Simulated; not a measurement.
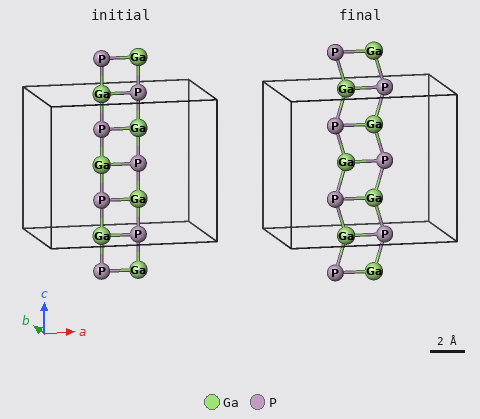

The structure of a wire of composition GaP before (left) and after (right) a relaxation, at one scale.

The picture is a ball-and-stick view of the 2 repeat of the cell, with the vacuum cut short, seen slightly off an axis.

Case: ladder chain of atoms.

Theory: DFT PBEsol, scalar-relativistic, plane waves, PAW. (plane-wave cutoff 420 eV; k-point mesh 1 × 1 × 15; occupations gaussian; smearing width 0.05 eV; collinear spin; cell relaxed at fixed a, b, alpha, beta, gamma; force threshold 0.01 eV/Å; at most 45 steps)

What changed between the two?

Over 6 accepted moves (7 points after the start) the energy falls by 0.896 eV per cell of the calculation. Largest force component: 1.7 eV/Å at the start, 0.0073 eV/Å at the end. At 1 point the geometry stayed and the basis and grid were re-selected for the new cell (energy shift of 1.1 meV per cell of the calculation at most each time). The largest moves relative to the structure's centre, 0.38 Å, are those of P atoms. By element the largest moves are P 0.38 Å, Ga 0.27 Å. Along the periodic axis the drawn cell goes c 8.478 → 8.788 Å (+3.7 %). Some distances before and after: Ga–P 2.119 → 2.292 Å, Ga–P 2.225 → 2.337 Å. Among the angles between lasting bonds that change: P–Ga–P 180.0° → 146.8°, Ga–P–Ga 180.0° → 146.8°, P–Ga–P 90.0° → 106.6°. The program noted that the starting moments weren't kept.

Time and hardware: the PBEsol cell relaxation behind this (4 atoms in its input) needed 25 s (wall time) on 2 threads of AMD EPYC 9R45 (Zen 5), with a peak memory of 0.81 GiB. The command was `dft run input.yaml --threads 2 --pin off --max-ram 5120MiB --backend cpu --events-out ev --progress --plain --runs-dir out`. The host was shared, and the program was a development build.
